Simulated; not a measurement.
**Geometry relaxation, with input and output: Zr₃SN₃ (part 2 of 2)**

Continued. System: Zr₃SN₃ (slab, 7 atoms in the cell). Method: DFT PBE, scalar-relativistic, plane waves, PAW, PAW set soft_1, no spin polarisation; cutoff 420 eV, 8×8×1 k-mesh, Gaussian smearing of 0.1 eV. The structure derives from an entry of the Crystallography Open Database. The input holds or restrains some coordinates.

```
WARN: The output density's exchange-correlation potential varies sharply where the density is thin. Do not read a vacuum level from v_tot or v_xc, or from such a field of the output density. On a cell that repeats whose density bears no net charge and no dipole along the vacuum's axis use v_es (v_loc + v_h of the components); under efield.dipole_correction with no amplitude use v_es + v_field, which holds any external_charges[].barrier, or the levels of the report's work_function block, which leave it out; under a non-zero efield.amplitude the vacuum is tilted and has no level; on a cell that repeats and bears such a dipole with no correction it is tilted too, and efield.dipole_correction with no amplitude gives each side of its ramp a level where efield: is served; in a cell that repeats whose density bears a net charge (total_charge, or a fill off its count) it is curved and has none; of a slab under crystal.periodic whose density bears no net charge use v_es, which has a level on each side, short of where the two are joined; of another it falls or rises all the way out and has none; of a slab beside external_charges read slab_vacuum_level instead, which it has where they leave it neutral. The grid or the basis barely resolves most such structure, and the values can differ between equally converged runs; as a rule a tighter scf.convergence.dr2_threshold does not remove it. Where the density itself ripples (under the LDA too) a higher basis.ecutwfc lessens it. The files hold the spikes' plane waves up to the density's cutoff. Files: v_tot_of_output_density and the like, and their columns of v_z.tsv (output.write_potential); v_xc_of_output_density and the like, and their columns of v_comp_z.tsv (output.write_potential_components). Measured: with its Gaussian average of σ = 0.25 Å subtracted twice, the exchange-correlation potential is over 0.1 eV at 195 of the grid points where the equally averaged density (valence and model cores) is under 1e-3 e/Å³, and 0.335 eV at the most among them, at an averaged density of 1.7e-7 e/Å³. The input density's (outcome.potential() and, of a run that writes arrays, v_tot and v_xc) is over 0.1 eV, so measured, at 2 points of its own thin density, 0.106 eV at the most. See output.write_potential in the manual, Limitations
SCF converged after 5 iterations
Free energy (F): -14613.529178 eV
Harris-Foulkes:  -14613.529178 eV  (|F-HF|=2.79e-8)
Internal energy: -14613.517088 eV  (E = F + TS)
E sigma→0 (E₀):  -14613.523133 eV
Entropy (-TS):   -0.012089 eV (-1.727 meV/atom)
Fermi energy:    3.753369 eV
Dipole field:    D = -0.238363 V/Å  (p = -0.279686 e·Å, saw-weighted, corrected)
Work function:   Φ+ = 6.9082 eV   Φ− = 2.1139 eV
Levels:          The Fermi level and band energies are counted from a zero that moves with the ramp; work functions are not
Vacuum region:   at the solve's end the planar-averaged density reaches 2.38e-5 e/Å³ inside the ramp window [0.8049, 0.9444] (bound 1e-5 e/Å³)
--- Per-component energies (eV) ---
  E_band       = -771.813793
  E_kinetic    = 1434.556463
  E_local      = -36439.621222  (includes V_loc(G=0)·N_el)
  E_nonlocal   = 359.881352
  E_hartree    = 17546.343871
  E_xc         = -731.837494
  E_vxc        = -857.788471  (∫ρ·V_xc dr)
  E_paw        = -9881.905235  (= ΣΔE_a)
  E_vpaw       = -350.749768  (= ΣTr[D̂ρ^β])
  E_aug_tail   = 0.002475  (compensation charges beyond the density's cutoff)
  E_efield     = 0.033333  (sawtooth field / dipole correction)
  E_vefield    = -10.786651  (∫n·V_field dr)
  E_ewald      = 13099.029369
  E_smearing   = -0.012089  (= −TS)
  E_closure    = -0.000000  (closes the sum)
  Σ components = -14613.529178   (vs F -14613.529178, Δ=0.00e0)
--- Forces (eV/Å), atoms counted from 1 ---
  atom   1  Zr    -0.00002774     0.00000000     1.20829571
  atom   2  N     -0.01366431     0.00000000    -1.40352387
  atom   3  Zr     0.00096989     0.00000000    -0.07275176
  atom   4  N      0.03649393     0.00000000    -0.89341969
  atom   5  Zr    -0.08110186     0.00000000     3.48588833
  atom   6  N     -0.20214099     0.00000000    -2.32350926
  atom   7  S      0.25947865     0.00000000    -0.00097198
  max |Σ_I F_I| component: 7.57e-6 eV/Å
--- Band table (eV; the first three rows and the last of 25) ---
  k-point 0: bands = ["-45.9233", "-45.5053", "-45.1862", "-24.2997", "-23.7494", "-23.7474", "-23.7161", "-23.4567", "-23.4553", "-23.1821", "-23.0116", "-23.0098", "-12.1449", "-11.3714", "-10.4722", "-7.9804", "-1.5038", "-0.5504", "0.2626", "0.2629", "0.6562", "0.7216", "1.1649", "1.1656", "2.0570", "2.0951", "2.0953", "2.4164", "3.3905", "4.0239", "4.1409", "4.2279", "4.7949", "4.8376", "5.6240", "6.1062"]
  k-point 1: bands = ["-45.9158", "-45.4975", "-45.1815", "-24.2955", "-23.9023", "-23.7308", "-23.6739", "-23.5560", "-23.4437", "-23.1674", "-23.0743", "-23.0033", "-11.9641", "-11.1985", "-10.2984", "-7.8896", "-1.5920", "-0.9456", "-0.3506", "-0.1965", "0.2125", "0.6082", "0.6206", "0.9376", "1.5517", "1.9490", "2.3484", "2.9442", "3.7686", "4.0253", "4.1696", "4.3244", "4.6325", "4.8576", "6.3239", "6.4560"]
  k-point 2: bands = ["-45.8978", "-45.4784", "-45.1703", "-24.3150", "-24.1321", "-23.8043", "-23.6903", "-23.6449", "-23.4156", "-23.2428", "-23.1202", "-22.9884", "-11.5158", "-10.7640", "-9.8592", "-7.6566", "-2.1207", "-1.9070", "-1.0624", "-0.9809", "-0.6094", "-0.3264", "-0.2195", "0.4320", "0.6033", "2.1511", "2.9745", "3.3550", "4.1576", "4.3038", "4.5722", "4.9771", "5.0841", "5.3997", "6.5635", "6.6461"]
  k-point 24: bands = ["-45.8292", "-45.4051", "-45.1117", "-24.2415", "-24.2400", "-24.0998", "-23.9052", "-23.9052", "-23.5237", "-23.4056", "-23.4048", "-23.2584", "-11.8688", "-11.1236", "-10.1735", "-6.5996", "-1.0122", "-1.0120", "-0.9836", "-0.1027", "-0.1018", "0.1903", "0.7798", "0.8025", "1.4382", "1.4862", "1.8579", "2.2962", "2.5459", "3.1920", "4.6916", "4.7666", "6.6020", "7.7385", "7.7900", "8.2022"]
--- Relaxed structure (3 steps of the walk, 3 accepted, 0 SCFs on fresh bases) ---
  F+E_penalty+E_count = -14613.52917761 eV   max|allowed force component| = 9.720e-4 eV/Å
  atoms:
    - { symbol: Zr, position: [0.5, 0.5, 0.1988762981] }
    - { symbol: N, position: [0.0, 0.0, 0.1988762981] }
    - { symbol: Zr, position: [0.0, 0.0, 0.310358434] }
    - { symbol: N, position: [0.5, 0.5, 0.3084197195] }
    - { symbol: Zr, position: [0.5, 0.5, 0.4180005528] }
    - { symbol: N, position: [0.0, 0.0, 0.428230643] }
    - { symbol: S, position: [0.375, 0.5, 0.5479386144053477] }
```

**Trajectory as extended XYZ (Å, eV, eV/Å), 3 frames, from step=1 to step=3**
```
7
Lattice="3.2491 0.0000 0.0000 0.0000 3.2491 0.0000 0.0000 0.0000 20.1130" Properties=species:S:1:pos:R:3:forces:R:3 step=1 energy=-14613.52305
Zr    1.6245    1.6245    4.0000   -0.0016   0.0000   1.2334
N     0.0000    0.0000    4.0000   -0.0104   0.0000  -1.4145
Zr    0.0000    0.0000    6.2422   -0.0006   0.0000  -0.0660
N     1.6245    1.6245    6.2032    0.0336   0.0000  -0.8485
Zr    1.6245    1.6245    8.4072   -0.1098   0.0000   3.5648
N     0.0000    0.0000    8.6130   -0.1898   0.0000  -2.2365
S     1.2184    1.6245   11.0713    0.2784   0.0000  -0.2337
7
Lattice="3.2491 0.0000 0.0000 0.0000 3.2491 0.0000 0.0000 0.0000 20.1130" Properties=species:S:1:pos:R:3:forces:R:3 step=2 energy=-14613.52903
Zr    1.6245    1.6245    4.0000    0.0003   0.0000   1.2042
N     0.0000    0.0000    4.0000   -0.0143   0.0000  -1.4019
Zr    0.0000    0.0000    6.2422    0.0012   0.0000  -0.0738
N     1.6245    1.6245    6.2032    0.0370   0.0000  -0.9004
Zr    1.6245    1.6245    8.4072   -0.0760   0.0000   3.4707
N     0.0000    0.0000    8.6130   -0.2041   0.0000  -2.3369
S     1.2184    1.6245   11.0130    0.2558   0.0000   0.0383
7
Lattice="3.2491 0.0000 0.0000 0.0000 3.2491 0.0000 0.0000 0.0000 20.1130" Properties=species:S:1:pos:R:3:forces:R:3 step=3 energy=-14613.52918
Zr    1.6245    1.6245    4.0000    0.0000   0.0000   1.2083
N     0.0000    0.0000    4.0000   -0.0137   0.0000  -1.4035
Zr    0.0000    0.0000    6.2422    0.0010   0.0000  -0.0728
N     1.6245    1.6245    6.2032    0.0365   0.0000  -0.8934
Zr    1.6245    1.6245    8.4072   -0.0811   0.0000   3.4859
N     0.0000    0.0000    8.6130   -0.2021   0.0000  -2.3235
S     1.2184    1.6245   11.0207    0.2595   0.0000  -0.0010
```

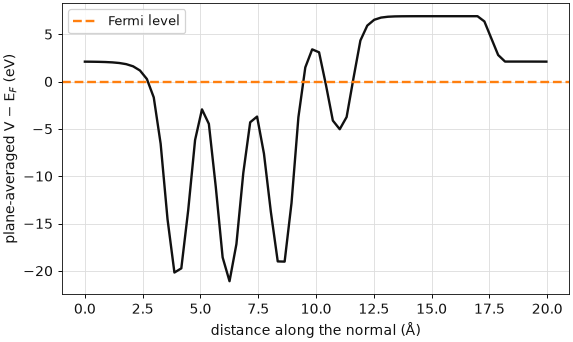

Fig. 1: Plane average of the electrostatic potential energy of an electron across the cell, from the Fermi level. The vacuum level lies 6.91 eV above the Fermi level on the upper side and 2.11 eV on the lower.

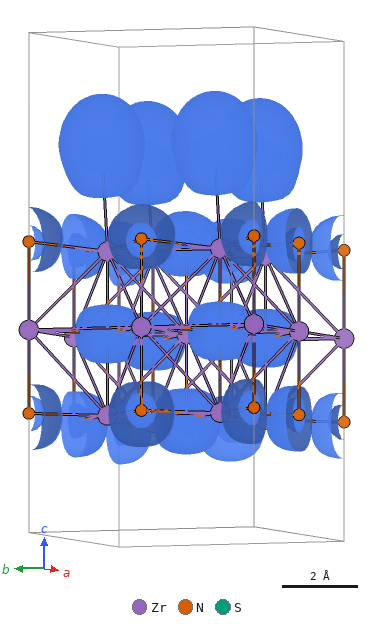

Fig. 2: Isosurface of the ELF at 0.7 (blue), seen at an oblique angle. Core shells and regions of very low density are left out. Sticks mark near contacts. Counts are for one cell; the picture repeats the cell along the surface. Profiles from the grid: Zr–N (2.20 Å): the ELF peaks at about 0.80 in the valence shell of N, 0.6 Å from its nucleus, and drops to about 0.20 between the two atoms (a polar contact without a shared pair, in a metal). Zr–S (2.64 Å): the ELF is about 0.50 at the midpoint; a polar contact without a shared pair, in a metal. The plotted fields are those of the smooth pseudo-waves, so they aren't physical inside the PAW spheres.

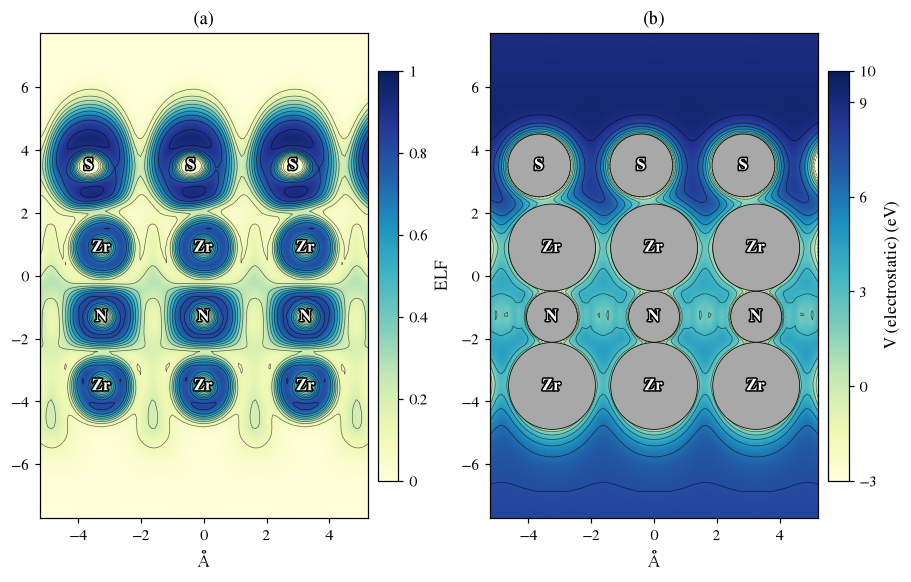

Fig. 3: (a) electron localisation function; (b) electrostatic potential energy of an electron on the (010) plane of the calculation cell, a cut from vacuum to vacuum. Grey discs, where drawn, cover atomic cores. Atoms in the plane: Zr, N and S. Zr–N (2.20 Å): the ELF peaks at about 0.80 in the valence shell of N, 0.6 Å from its nucleus, and drops to about 0.20 between the two atoms (a polar contact without a shared pair, in a metal). Zr–S (2.64 Å): the ELF is about 0.50 at the midpoint; a polar contact without a shared pair, in a metal. The strong features right at Zr lie inside the PAW spheres (semicore, d or f shells) and say nothing about bonding.

This output came from the following input.

**The input**
```yaml
crystal:
  lattice:
    - [3.2490685359, 0.0, 0.0]
    - [0.0, 3.2490685359, 0.0]
    - [0.0, 0.0, 20.1130051133]
  atoms:
    - { symbol: Zr, position: [0.5, 0.5, 0.1988762981] }
    - { symbol: "N", position: [0.0, 0.0, 0.1988762981] }
    - { symbol: Zr, position: [0.0, 0.0, 0.310358434] }
    - { symbol: "N", position: [0.5, 0.5, 0.3084197195] }
    - { symbol: Zr, position: [0.5, 0.5, 0.4180005528] }
    - { symbol: "N", position: [0.0, 0.0, 0.428230643] }
    - { symbol: S, position: [0.375, 0.5, 0.5504548405] }
basis:
  ecutwfc: 420
kpoints:
  mp_grid: { grid: [8, 8, 1] }
hamiltonian:
  xc: pbe
  pseudopotentials: { kind: paw, paw: { folder: soft_1 } }
scf:
  occupations: { method: gaussian, width: 0.1 }
output:
  forces: true
  eigenvalues: true
  write_density: true
  write_potential: true
  elf: true
  volumetric_format: npy
relax:
  adjacent_minimum: "off"
  f_tol: 0.025
  max_steps: 16
  constraints: [{ sites: [0, 1, 2, 3, 4, 5] }, { sites: [6], fix: xy }]
efield:
  axis: 3
  dipole_correction: true
  ramp_width: 0.04
```

Run as:
```bash
dft run input.yaml --threads 2 --pin off --max-ram 6144MiB --backend cpu --events-out ev --progress --plain --runs-dir out
```

**Summary**

- outcome: converged under the restraints of the input
- electrons treated: 57
- free energy: −14613.5292 eV
- work function, top face: 6.91 eV
- work function, bottom face: 2.11 eV
- Fermi energy: 3.753 eV
- gap on the k-point mesh: none (metallic)
- final volume: 212.32 Å³
- work function (upper face): 6.91 eV
- largest force (length of the vector) at the end, held atoms and coordinates included: 3.487 eV/Å
- hardware: 2 threads of AMD EPYC (Zen 3), 32 GiB of memory available, shared host
- wall time: 29 s (CPU time 57 s)
- peak memory: 0.57 GiB

**Remarks**

Notes on the run: the density in the vacuum is higher than it should be, so vacuum levels may be off; the exchange-correlation potential is rough where the density is thin. The cell holds an odd number of electrons but the run has no spin polarisation.
